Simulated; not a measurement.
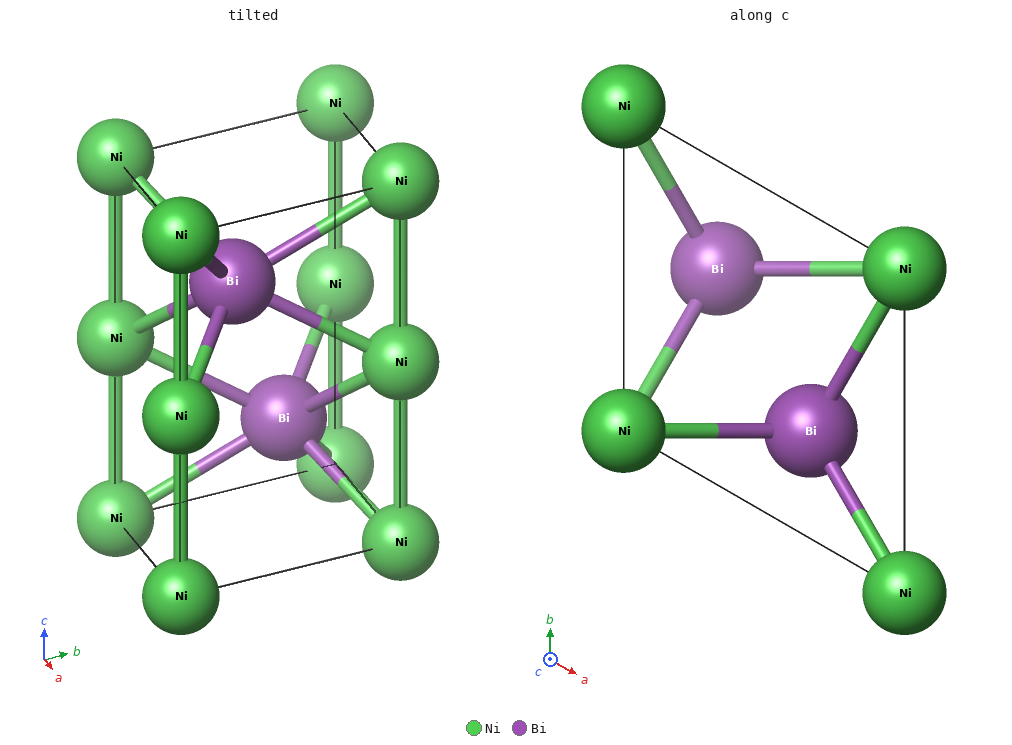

The image is a ball-and-stick drawing of a crystal, viewed slightly off an axis and along the c axis. One conventional unit cell is framed, with atoms on its boundary repeated. Cell: a = 4.18 Å, b = 4.18 Å, c = 5.25 Å, α = 90.00°, β = 90.00°, γ = 120.00°.

Origin of the cell: a structure listed in the Materials Project. Earlier steps of the study may have refined or changed the cell and positions. An electronic-structure calculation with the program was run on it.

**Characterise what is shown.**

Chemical formula NiBi. Space group: P6_3/mmc (No. 194). Lattice: primitive hexagonal. Type of structure: nickel arsenide (NiAs) type. In the cell are 2 Ni, 2 Bi, which makes 2 formula units. Around each Ni lie six Bi and two Ni in a distorted cubic arrangement (about 2.7 Å to Bi, 2.6 Å to Ni). The Bi atoms are each bonded to six Ni at about 2.7 Å. The bonds build a three-dimensional framework.

Run with DFT PBE, scalar-relativistic, plane waves, PAW and these settings: E_cut = 420 eV, the zone sampled with 12×12×8 points, Gaussian smearing of 0.1 eV, no spin polarisation (a spin-restricted run, not always the ground state).

**What is the electronic character?**

No gap: in this calculation bands cross the Fermi level.

**What net charge does each kind of atom have (Bader)?**

Ni -0.23 e; Bi +0.23 e.

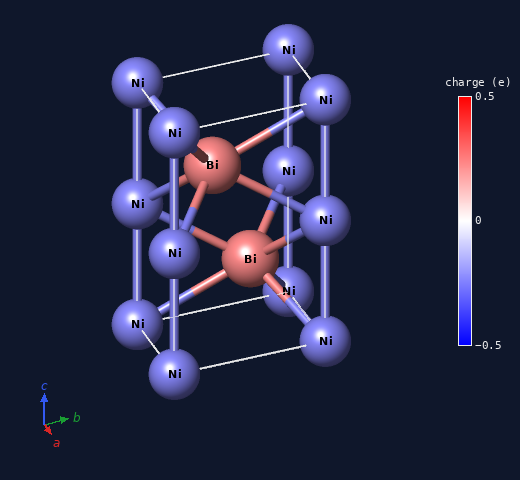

The atoms coloured by those charges. The run's cell of 4 atoms is drawn.

**Is the structure in equilibrium?**

Yes. All forces vanish to within 0.01 eV/Å. The pressure is 0.0 GPa, close to zero.

The PBE single point behind this (4 atoms in its input) needed 63 s (wall time) on one thread (processor not recorded). The program was a development build.
